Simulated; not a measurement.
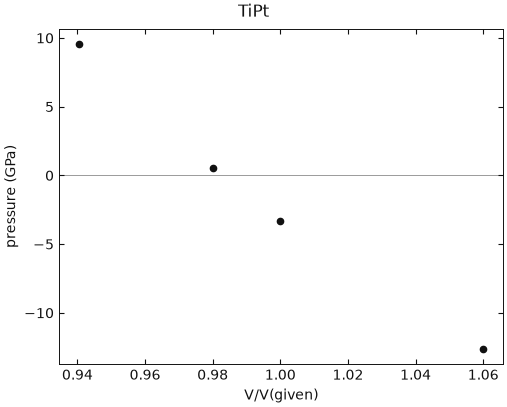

The picture above shows the pressure against V/V(given) for TiPt, space group Pm-3m (No. 221).

Cell as given: a = 3.179 Å, b = 3.179 Å, c = 3.179 Å, α = 90.00°, β = 90.00°, γ = 90.00°; 2 atoms.

How it was computed, with an electronic-structure code: periodic Kohn-Sham DFT of a crystal at fixed atoms, scaled to the stated factor times the given cell; pressure positive in compression. Level: r2SCAN.

- method: frozen-core PAW
- relativity: scalar
- k mesh: 11×11×11
- occupations: Fermi–Dirac
- smearing width: 0.05 eV
- wave cutoff: 500 eV
- PAW set: soft_2

V(given) is 16.07 Å³/atom.

The point at V/V(given) 1.020 is left out of the plot. What does the calculation give there?

```tsv
V/V(given)	pressure (GPa)
1.020	-6.8
```

Limits of the calculation: PAW files made with PBE; no spin-orbit coupling on heavy atoms.

Cost: 5 timed runs behind this (inputs of 2 atoms) took 7 to 19 s of wall time each (median 7.5 s), on one thread (processor not recorded). The program was a development build.
